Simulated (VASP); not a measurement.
## Band-structure run, with input and output: KNbO3 (part 1 of 2)

The run: band-structure run of KNbO3 (Pm-3m, 5 atoms in the cell). Method and program: Kohn-Sham DFT of a periodic cell, PBE, spin-orbit coupling, VASP PAW PBE potentials, recommended, no spin polarisation (VASP 6.6.1).

The structure derives from a Materials Project entry. The run did not end well. It belongs to a series of runs on one base structure; here: soc = True.

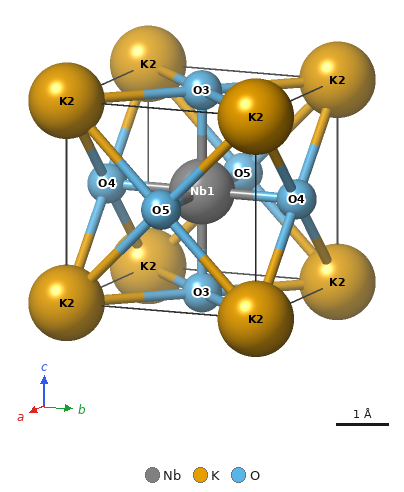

**Figure 1.** The structure (ball-and-stick view of the cell of the calculation, seen slightly off an axis; atoms are numbered from 1 in the order of the input).

## INCAR
```
PREC = Accurate
ENCUT = 520
EDIFF = 1E-6
ISMEAR = -1
SIGMA = 0.05
LREAL = False
LASPH = True
NELM = 60
ALGO = Fast
ISIF = 2
LWAVE = False
LCHARG = True
MAGMOM = 0 0 0 0 0 0 0 0 0 0 0 0 0 0 0
LORBIT = 11
LSORBIT = True
GGA_COMPAT = False
LMAXMIX = 4
GGA = PE
```

## KPOINTS
```
regular mesh
0
Gamma
  5 5 5
```

## POSCAR
```
KNbO3
1.0
    4.0291827800      0.0000000000      0.0000000000
    0.0000000000      4.0291827800      0.0000000000
    0.0000000000      0.0000000000      4.0291827800
Nb K O
1 1 3
Direct
    0.5000000000      0.5000000000      0.5000000000
    0.0000000000      0.0000000000      0.0000000000
    0.5000000000      0.5000000000      0.0000000000
    0.5000000000      0.0000000000      0.5000000000
    0.0000000000      0.5000000000      0.5000000000
```

Run on 1 thread of Intel Xeon (Granite Rapids), 64 GiB of memory available, shared host.

Launched with:
```bash
cat potpaw_PBE.64/Nb_sv/POTCAR potpaw_PBE.64/K_sv/POTCAR potpaw_PBE.64/O/POTCAR > POTCAR
mpirun -np 1 vasp_ncl > vasp.out
```

## OSZICAR
```
N       E                     dE             d eps       ncg     rms          rms(c)
DAV:   1     0.436932317736E+03    0.43693E+03   -0.22031E+04   960   0.170E+03
DAV:   2    -0.933074492406E+01   -0.44626E+03   -0.43237E+03  1232   0.577E+02
DAV:   3    -0.465207380977E+02   -0.37190E+02   -0.36910E+02  1528   0.154E+02
DAV:   4    -0.482937462217E+02   -0.17730E+01   -0.17689E+01  1504   0.293E+01
DAV:   5    -0.483859765902E+02   -0.92230E-01   -0.92199E-01  1640   0.621E+00    0.194E+01
RMM:   6    -0.386407059869E+02    0.97453E+01   -0.42623E+01  1154   0.363E+01    0.685E+00
RMM:   7    -0.388079558859E+02   -0.16725E+00   -0.43029E+00  1329   0.132E+01    0.432E+00
RMM:   8    -0.388400287914E+02   -0.32073E-01   -0.12598E+00  1350   0.728E+00    0.115E+00
RMM:   9    -0.388737684392E+02   -0.33740E-01   -0.44980E-01  1600   0.350E+00    0.724E-01
RMM:  10    -0.388862191888E+02   -0.12451E-01   -0.16099E-01  1665   0.185E+00    0.676E-01
RMM:  11    -0.388935677044E+02   -0.73485E-02   -0.81798E-02  1534   0.190E+00    0.395E-01
RMM:  12    -0.388969797518E+02   -0.34120E-02   -0.69360E-02  1594   0.131E+00    0.113E-01
RMM:  13    -0.389003488354E+02   -0.33691E-02   -0.37929E-02  1659   0.899E-01    0.206E-01
RMM:  14    -0.389023629397E+02   -0.20141E-02   -0.22063E-02  1797   0.644E-01    0.237E-01
RMM:  15    -0.389038486728E+02   -0.14857E-02   -0.15355E-02  1725   0.517E-01    0.341E-01
RMM:  16    -0.389040587050E+02   -0.21003E-03   -0.88248E-03  1623   0.531E-01    0.137E-01
RMM:  17    -0.389045002890E+02   -0.44158E-03   -0.54864E-03  1700   0.413E-01    0.844E-02
RMM:  18    -0.389047742600E+02   -0.27397E-03   -0.32124E-03  1726   0.330E-01    0.602E-02
RMM:  19    -0.389049749955E+02   -0.20074E-03   -0.22844E-03  1730   0.283E-01    0.569E-02
RMM:  20    -0.389050799289E+02   -0.10493E-03   -0.11382E-03  1667   0.267E-01    0.891E-02
RMM:  21    -0.389051357928E+02   -0.55864E-04   -0.10449E-03  1649   0.215E-01    0.506E-02
RMM:  22    -0.389050971498E+02    0.38643E-04   -0.95530E-05  1616   0.203E-01    0.231E-02
RMM:  23    -0.389051075180E+02   -0.10368E-04   -0.42635E-04  1601   0.185E-01    0.144E-02
RMM:  24    -0.389050368874E+02    0.70631E-04    0.41249E-04  1462   0.171E-01    0.197E-02
RMM:  25    -0.389050104151E+02    0.26472E-04   -0.30915E-05  1393   0.160E-01    0.269E-02
RMM:  26    -0.389049055579E+02    0.10486E-03    0.71398E-04  1498   0.159E-01    0.183E-02
RMM:  27    -0.389048551284E+02    0.50429E-04    0.18618E-04  1290   0.148E-01    0.228E-02
RMM:  28    -0.389047318440E+02    0.12328E-03    0.91447E-04  1204   0.146E-01    0.203E-02
RMM:  29    -0.389046640858E+02    0.67758E-04    0.34623E-04  1165   0.141E-01    0.238E-02
RMM:  30    -0.389045226570E+02    0.14143E-03    0.10729E-03  1127   0.141E-01    0.223E-02
RMM:  31    -0.389044411731E+02    0.81484E-04    0.45641E-04  1091   0.139E-01    0.211E-02
RMM:  32    -0.389042830973E+02    0.15808E-03    0.12135E-03  1066   0.140E-01    0.194E-02
RMM:  33    -0.389041889386E+02    0.94159E-04    0.55648E-04  1050   0.138E-01    0.217E-02
RMM:  34    -0.389040146828E+02    0.17426E-03    0.13474E-03  1020   0.138E-01    0.218E-02
RMM:  35    -0.389039076548E+02    0.10703E-03    0.65148E-04   997   0.138E-01    0.215E-02
RMM:  36    -0.389037169548E+02    0.19070E-03    0.14789E-03   965   0.139E-01    0.209E-02
RMM:  37    -0.389035976413E+02    0.11931E-03    0.74145E-04   944   0.139E-01    0.219E-02
RMM:  38    -0.389033900705E+02    0.20757E-03    0.16110E-03   908   0.141E-01    0.212E-02
RMM:  39    -0.389032577629E+02    0.13231E-03    0.83318E-04   868   0.141E-01    0.222E-02
RMM:  40    -0.389030327883E+02    0.22497E-03    0.17461E-03   747   0.143E-01    0.221E-02
RMM:  41    -0.389028871516E+02    0.14564E-03    0.92494E-04   799   0.144E-01    0.223E-02
RMM:  42    -0.389026440575E+02    0.24309E-03    0.18849E-03   700   0.147E-01    0.223E-02
RMM:  43    -0.389024844076E+02    0.15965E-03    0.10206E-03   675   0.148E-01    0.229E-02
RMM:  44    -0.389022223695E+02    0.26204E-03    0.20280E-03   707   0.151E-01    0.225E-02
RMM:  45    -0.389020480670E+02    0.17430E-03    0.11190E-03   641   0.152E-01    0.232E-02
RMM:  46    -0.389017664835E+02    0.28158E-03    0.21739E-03   626   0.155E-01    0.230E-02
RMM:  47    -0.389015767269E+02    0.18976E-03    0.12215E-03   602   0.156E-01    0.237E-02
RMM:  48    -0.389012742996E+02    0.30243E-03    0.23290E-03   614   0.160E-01    0.235E-02
RMM:  49    -0.389010684875E+02    0.20581E-03    0.13266E-03   568   0.161E-01    0.242E-02
RMM:  50    -0.389007444657E+02    0.32402E-03    0.24877E-03   537   0.164E-01    0.242E-02
RMM:  51    -0.389005214939E+02    0.22297E-03    0.14387E-03   606   0.166E-01    0.255E-02
RMM:  52    -0.389001745401E+02    0.34695E-03    0.26554E-03   550   0.170E-01    0.253E-02
RMM:  53    -0.388999337763E+02    0.24076E-03    0.15520E-03   520   0.171E-01    0.261E-02
RMM:  54    -0.388995627782E+02    0.37100E-03    0.28299E-03   512   0.175E-01    0.261E-02
RMM:  55    -0.388993033631E+02    0.25942E-03    0.16697E-03   499   0.177E-01    0.269E-02
RMM:  56    -0.388989071799E+02    0.39618E-03    0.30107E-03   720   0.182E-01    0.253E-02
RMM:  57    -0.388986283170E+02    0.27886E-03    0.17903E-03   697   0.183E-01    0.266E-02
RMM:  58    -0.388982053416E+02    0.42298E-03    0.32030E-03   588   0.186E-01    0.263E-02
RMM:  59    -0.388979059494E+02    0.29939E-03    0.19166E-03   517   0.188E-01    0.276E-02
RMM:  60    -0.388974545754E+02    0.45137E-03    0.34057E-03   490   0.192E-01
   1 F= -.38897455E+02 E0= -.38897455E+02  d E =-.417661E-07  mag=     0.0000    -0.0000    -0.0000
```

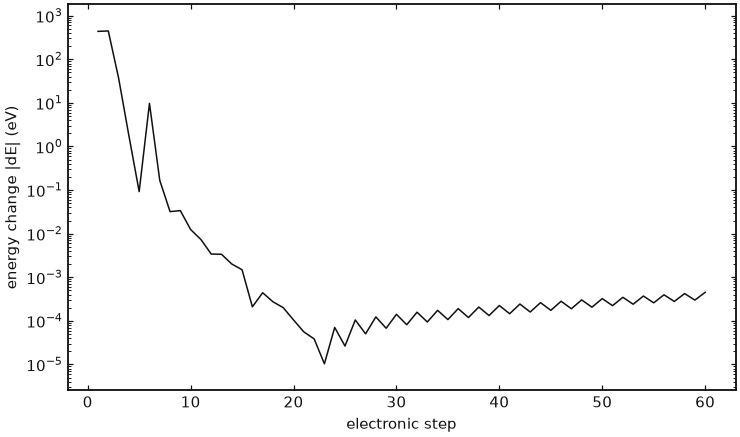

**Figure 2.** Convergence of the self-consistent field: energy change |dE| against the electronic step. It takes 60 electronic steps. The density is held fixed in the first few steps, and dE rises again when its update begins.

## Parts of OUTCAR
```
PREC = Accurate
   ENCUT = 520
   EDIFF = 1E-6
   ISMEAR = -1
   LREAL = False
   LASPH = True
   NELM = 60
   ISIF = 2
   LORBIT = 11
   LSORBIT = True
   GGA = PE

 ion  position               nearest neighbor table
   1  0.500  0.500  0.500-   3 2.01   4 2.01   5 2.01   3 2.01   4 2.01   5 2.01
   2  0.000  0.000  0.000-   3 2.85   4 2.85   5 2.85   4 2.85   5 2.85   3 2.85   5 2.85   5 2.85
                             3 2.85   4 2.85   4 2.85   3 2.85
   3  0.500  0.500  0.000-   1 2.01   1 2.01   2 2.85   2 2.85   2 2.85   2 2.85
   4  0.500  0.000  0.500-   1 2.01   1 2.01   2 2.85   2 2.85   2 2.85   2 2.85
   5  0.000  0.500  0.500-   1 2.01   1 2.01   2 2.85   2 2.85   2 2.85   2 2.85

  LATTYP: Found a simple cubic cell.
 ALAT       =     4.0291827800

  Lattice vectors:

 A1 = (   4.0291827800,   0.0000000000,   0.0000000000)
 A2 = (   0.0000000000,   4.0291827800,   0.0000000000)
 A3 = (   0.0000000000,   0.0000000000,   4.0291827800)

Analysis of symmetry for initial positions (statically):
=====================================================================
 Subroutine PRICEL returns:
 Original cell was already a primitive cell.

 Routine SETGRP: Setting up the symmetry group for a
 simple cubic supercell.

 Subroutine GETGRP returns: Found 48 space group operations
 (whereof 48 operations were pure point group operations)
 out of a pool of 48 trial point group operations.

The static configuration has the point symmetry O_h .

Analysis of symmetry for dynamics (positions and initial velocities):
=====================================================================
 Subroutine PRICEL returns:
 Original cell was already a primitive cell.

 Routine SETGRP: Setting up the symmetry group for a
 simple cubic supercell.

 Subroutine GETGRP returns: Found 48 space group operations
 (whereof 48 operations were pure point group operations)
 out of a pool of 48 trial point group operations.

The dynamic configuration has the point symmetry O_h .

Analysis of structural, dynamic, and magnetic symmetry:
=====================================================================
 Subroutine PRICEL returns:
 Original cell was already a primitive cell.

 Routine SETGRP: Setting up the symmetry group for a
 simple cubic supercell.

 Subroutine GETGRP returns: Found 48 space group operations
 (whereof 48 operations were pure point group operations)
 out of a pool of 48 trial point group operations.

The overall configuration has the point symmetry O_h .

 Subroutine INISYM returns: Found 48 space group operations
 (whereof 48 operations are pure point group operations),
 and found     1 'primitive' translations

----------------------------------------------------------------------------------------

                                     Primitive cell

  volume of cell :      65.4110

  direct lattice vectors                    reciprocal lattice vectors
     4.029182780  0.000000000  0.000000000     0.248189287  0.000000000  0.000000000
     0.000000000  4.029182780  0.000000000     0.000000000  0.248189287  0.000000000
     0.000000000  0.000000000  4.029182780     0.000000000  0.000000000  0.248189287

  length of vectors
     4.029182780  4.029182780  4.029182780     0.248189287  0.248189287  0.248189287

  position of ions in fractional coordinates (direct lattice)
     0.500000000  0.500000000  0.500000000
     0.000000000  0.000000000  0.000000000
     0.500000000  0.500000000  0.000000000
     0.500000000  0.000000000  0.500000000
     0.000000000  0.500000000  0.500000000

  ion indices of the primitive-cell ions
   primitive index   ion index
                 1           1
                 2           2
                 3           3
                 4           4
                 5           5

----------------------------------------------------------------------------------------

 KPOINTS: regular mesh

Automatic generation of k-mesh.
 Grid dimensions read from file:
 generate k-points for:    5    5    5

 Generating k-lattice:

  Cartesian coordinates                     Fractional coordinates (reciprocal lattice)
     0.049637857  0.000000000  0.000000000     0.200000000  0.000000000  0.000000000
     0.000000000  0.049637857  0.000000000     0.000000000  0.200000000  0.000000000
     0.000000000  0.000000000  0.049637857     0.000000000  0.000000000  0.200000000

  Length of vectors
     0.049637857  0.049637857  0.049637857

  Shift w.r.t. Gamma in fractional coordinates (k-lattice)
     0.000000000  0.000000000  0.000000000

 Subroutine IBZKPT returns following result:
 ===========================================

 Found     10 irreducible k-points:

 Following reciprocal coordinates:
            Coordinates               Weight
  0.000000  0.000000  0.000000      1.000000
  0.200000  0.000000  0.000000      6.000000
  0.400000  0.000000  0.000000      6.000000
  0.200000  0.200000  0.000000     12.000000
  0.400000  0.200000  0.000000     24.000000
  0.400000  0.400000  0.000000     12.000000
  0.200000  0.200000  0.200000      8.000000
  0.400000  0.200000  0.200000     24.000000
  0.400000  0.400000  0.200000     24.000000
  0.400000  0.400000  0.400000      8.000000
   k-points           NKPTS =     10   k-points in BZ     NKDIM =     10   number of bands    NBANDS=     48
   number of dos      NEDOS =    301   number of ions     NIONS =      5
   total plane-waves  NPLWV =  27000
   dimension x,y,z NGX =    30 NGY =   30 NGZ =   30
   dimension x,y,z NGXF=    60 NGYF=   60 NGZF=   60
   ions per type =               1   1   3
   NGX,Y,Z   is equivalent  to a cutoff of  12.38, 12.38, 12.38 a.u.
   NGXF,Y,Z  is equivalent  to a cutoff of  24.76, 24.76, 24.76 a.u.
 SYSTEM =  unknown system
   PREC   = accura    normal or accurate (medium, high low for compatibility)
   ISTART =      0    job   : 0-new  1-cont  2-samecut
   ICHARG =      2    charge: 1-file 2-atom 10-const
   ISPIN  =      1    spin polarized calculation?
   LNONCOLLINEAR =      T non collinear calculations
   LSORBIT =      T    spin-orbit coupling
   LASPH  =      T    aspherical Exc in radial PAW
   ENCUT  =  520.0 eV  38.22 Ry    6.18 a.u.   7.49  7.49  7.49*2*pi/ulx,y,z
   NELM   =     60;   NELMIN=  2; NELMDL= -5     # of ELM steps
   EDIFF  = 0.1E-05   stopping-criterion for ELM
   LREAL  =      F    real-space projection
   EDIFFG = 0.1E-04   stopping-criterion for IOM
   NSW    =      0    number of steps for IOM
   IBRION =     -1    ionic relax: 0-MD 1-quasi-New 2-CG
   NFREE  =      0    steps in history (QN), initial steepest desc. (CG)
   ISIF   =      2    stress and relaxation
   ISYM   =      2    0-nonsym 1-usesym 2-fastsym
   POTIM  = 0.5000    time-step for ionic-motion
   TEBEG  =    0.0;   TEEND  =   0.0 temperature during run
   PSTRESS=    0.0 pullay stress
   NELECT =      40.0000    total number of electrons
   NUPDOWN=      -1.0000    fix difference up-down
   EMIN   =  10.00;   EMAX   =-10.00  energy-range for DOS
   EFERMI =   0.00;   METHOD = LEGACY
   ISMEAR =    -1;   SIGMA  =   0.05  broadening in eV -4-tet -1-fermi 0-gaus
   EFERMI_NEDOS =   21; number of points for ismear=-14 and -15
   IALGO  =     68    algorithm
   IMIX   =      4    mixing-type and parameters
     AMIX     =   0.40;   BMIX     =  1.00
     AMIX_MAG =   1.60;   BMIX_MAG =  1.00
  volume/ion in A,a.u.               =      13.08        88.28
  Fermi-wavevector in a.u.,A,eV,Ry     =   1.389562  2.625891 26.271244  1.930882
  Thomas-Fermi vector in A             =   2.513581
   LORBIT       =     11    0 simple, 1 ext, 2 COOP (PROOUT), +10 PAW based schemes
   GGA     = PE    functional components
   LHFCALC =     F    Hartree Fock is set to
   AEXX    =    0.0000 exact exchange contribution
   IVDW    =     0    specifies the selected vdW correction
   LEPSILON=     F    determine dielectric tensor
   LRPA    =     F    only Hartree local field effects (RPA)
 RMM-DIIS sequential band-by-band and
  energy-cutoff  :      520.00
  volume of cell :       65.41
 maximum number of plane-waves:      3582
 NGX is ok and might be reduce to    30
   NGX = 15   NGY = 15   NGZ = 15

 number of electron      39.9999979 magnetization       0.0000000      0.0000000      0.0000000

 number of electron      39.9999979 magnetization       0.0000000      0.0000000     -0.0000000

 number of electron      39.9999979 magnetization      -0.0000000     -0.0000000     -0.0000000

 number of electron      39.9999979 magnetization       0.0000000     -0.0000000     -0.0000000

 Free energy of the ion-electron system (eV)
  ---------------------------------------------------
  ext. energy  EPLUGINS =         0.00000000
  ---------------------------------------------------
  free energy    TOTEN  =       -38.89745458 eV

  energy without entropy =      -38.89745453  energy(sigma->0) =      -38.89745455

 E-fermi :   3.8689     XC(G=0): -10.6846     alpha+bet :-12.5814

 val. band max:        3.0410848595   @ k =   0.4000   0.4000   0.4000
 cond. band min:       4.6075174593   @ k =   0.0000   0.0000   0.0000
 fundamental gap:      1.5664325998
 Fermi energy:         3.8689108475

 k-point     1 :       0.0000    0.0000    0.0000
  band No.  band energies     occupation
      1     -51.8937      1.00000
      2     -51.8937      1.00000
      3     -29.3070      1.00000
      4     -29.3070      1.00000
      5     -27.2562      1.00000
      6     -27.2562      1.00000
      7     -27.2562      1.00000
      8     -27.2562      1.00000
      9     -24.2157      1.00000
     10     -24.2157      1.00000
     11     -13.9772      1.00000
     12     -13.9772      1.00000
     13     -13.5294      1.00000
     14     -13.5294      1.00000
     15     -13.5294      1.00000
     16     -13.5294      1.00000
     17      -7.9266      1.00000
     18      -7.9266      1.00000
     19      -7.6662      1.00000
     20      -7.6662      1.00000
     21      -7.6662      1.00000
     22      -7.6662      1.00000
     23       0.7712      1.00000
     24       0.7712      1.00000
     25       0.9728      1.00000
     26       0.9728      1.00000
     27       0.9728      1.00000
     28       0.9728      1.00000
     29       2.1116      1.00000
     30       2.1116      1.00000
     31       2.1116      1.00000
     32       2.1116      1.00000
     33       2.1279      1.00000
     34       2.1279      1.00000
     35       2.4370      1.00000
     36       2.4370      1.00000
     37       2.5154      1.00000
     38       2.5154      1.00000
     39       2.5154      1.00000
     40       2.5154      1.00000
     41       4.6075      0.00000
     42       4.6075      0.00000
     43       4.6075      0.00000
     44       4.6075      0.00000
     45       4.7235      0.00000
     46       4.7235      0.00000
     47       9.5501      0.00000
     48       9.7591      0.00000
```

Run time: the PBE band structure with spin-orbit coupling behind this (5 atoms in its input) lasted 2.5 min of wall time on one MPI rank of Intel Xeon 6975P-C (Granite Rapids). The machine was shared, so the time is rough.
